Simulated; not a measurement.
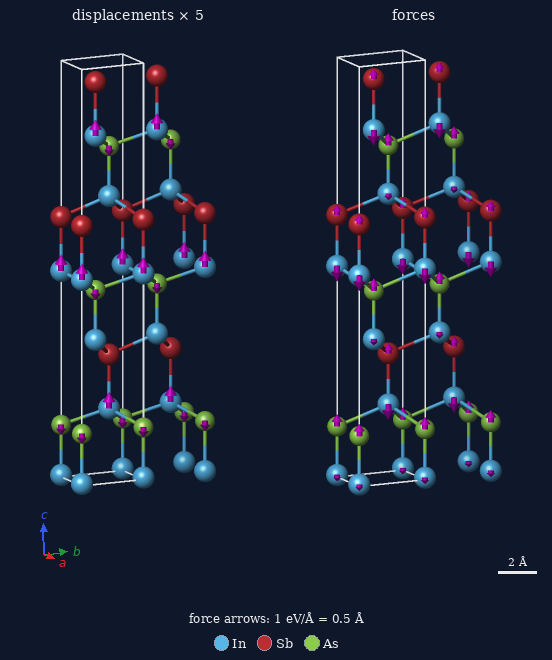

Left: a symmetric starting cell of In₂SbAs, with purple arrows for the displacements applied to it (without the part that the change of the cell carries along). Right: the displaced structure with the computed forces. Besides, the cell is strained by +0.8 % along c and +6.8 % across it (volume +14.9 %). The picture is a ball-and-stick view of the conventional cell (3 times the calculation's cell), repeated 1 × 2 × 1 with one cell outlined, seen slightly off an axis. Lengths and directions refer to the drawn axes.

All numbers below come from an electronic-structure code, DFT PBE, scalar-relativistic, plane waves, PAW. (plane-wave cutoff 420 eV; k-point mesh 12 × 12 × 12; occupations gaussian; smearing width 0.1 eV; no spin polarisation)

Q: How do the forces relate to the distortion?

A: Atoms are displaced by up to 0.17 Å (root mean square over those that move 0.14 Å) relative to the cell: As 0.11 Å along −c. No relaxation follows. The starting cell wasn't computed here and needn't be at equilibrium, so the pressure needn't be due to the change alone. Among the bonded contacts that change: As–In 2.744 → 3.007 Å, In–Sb 2.820 → 2.987 Å, In–Sb 2.877 → 2.730 Å, As–In 2.672 → 2.590 Å. The space group stays R3m (No. 160). The pressure is −3.1 GPa (not all of it need come from the change, since the unchanged cell can be under pressure at this level too). The principal stresses (compression positive) are 1.1 GPa along c and −5.1 GPa across it. The largest force is 1.7 eV/Å, on an In atom. The forces mostly point back along the displacements (cosine −0.84).

The PBE single point behind this (4 atoms in its input) took 53 s on one thread (processor not recorded). The program was a development build.
